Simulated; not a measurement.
System: HfO₂, space group Fm-3m (No. 225).

The given structure:
```
Hf O
1.0
     0.00000    2.55750    2.55750
     2.55750    0.00000    2.55750
     2.55750    2.55750    0.00000
Hf O
1 2
Direct
  0.00000 0.00000 0.00000
  0.25000 0.25000 0.25000
  0.75000 0.75000 0.75000
```

Input of one of the runs behind the figure:
```
crystal:
  lattice:
    - [0.0, 2.5659967402, 2.5659967402]
    - [2.5659967402, 0.0, 2.5659967402]
    - [2.5659967402, 2.5659967402, 0.0]
  atoms:
    - { symbol: Hf, position: [0.0, 0.0, 0.0] }
    - { symbol: O, position: [0.25, 0.25, 0.25] }
    - { symbol: O, position: [0.75, 0.75, 0.75] }
kpoints:
  mp_grid: { grid: [8, 8, 8] }
  band_path:
    path:
      - [0.0, 0.0, 0.0]
      - [0.5, 0.0, 0.5]
      - [0.625, 0.25, 0.625]
      - [0.375, 0.375, 0.75]
      - [0.0, 0.0, 0.0]
      - [0.5, 0.5, 0.5]
      - [0.5, 0.25, 0.75]
      - [0.5, 0.0, 0.5]
    npoints: 5
scf:
  occupations: { method: fermi_dirac, width: 0.01 }
hamiltonian:
  xc: lda
  pseudopotentials: { kind: all_electron, lapw: { basis_error: 0.001 } }
output:
  forces: true
  stress: true
  eigenvalues: true
```

Launched with:
```bash
dft run input.yaml --threads 1 --pin off --max-ram 4096MiB --backend cpu --events-out ev --progress --plain --runs-dir out
```

How it was computed, with an electronic-structure code: periodic Kohn-Sham DFT of a crystal at fixed atoms, scaled to the stated factor times the given cell, energy less spherical unpolarised free atoms. Level: LDA.

- method: all-electron LAPW
- relativity: scalar
- k mesh: 8×8×8
- occupations: Fermi–Dirac
- smearing width: 0.01 eV
- basis error target: 1 (meV/atom)
- nucleus: Gaussian

V(given) is 11.15 Å³/atom.

What does the calculation give for the energy less free atoms against V/V(given)? The V/V(given) takes the values 0.94, 0.98, 1.01, 1.04.

The energy less free atoms rises from −10.1096 eV/atom at V/V(given) 0.94 to −10.0137 eV/atom at 1.04.

```json
{"V/V(given)": "0.94", "energy less free atoms (eV/atom)": "-10.1096"}
{"V/V(given)": "0.98", "energy less free atoms (eV/atom)": "-10.0904"}
{"V/V(given)": "1.01", "energy less free atoms (eV/atom)": "-10.0583"}
{"V/V(given)": "1.04", "energy less free atoms (eV/atom)": "-10.0137"}
```

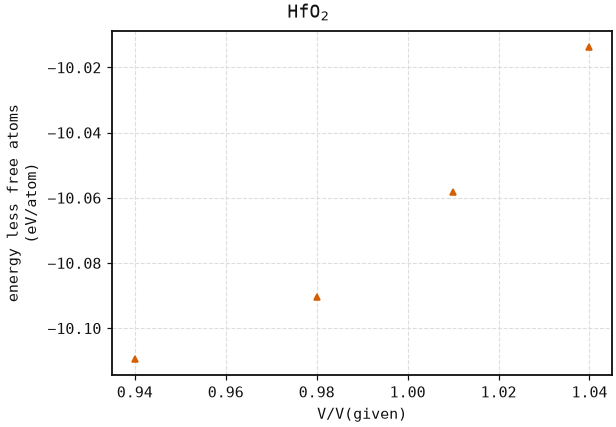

Limits of the calculation: no spin-orbit coupling on heavy atoms; the volumes run don't bracket the minimum of the energy, so any equilibrium value is extrapolated.

Time and hardware: 4 timed runs behind this (inputs of 3 atoms) took 9 to 10 s of wall time each, on one thread of Intel Xeon 6975P-C (Granite Rapids). The hosts were shared with other jobs. The program was a development build.
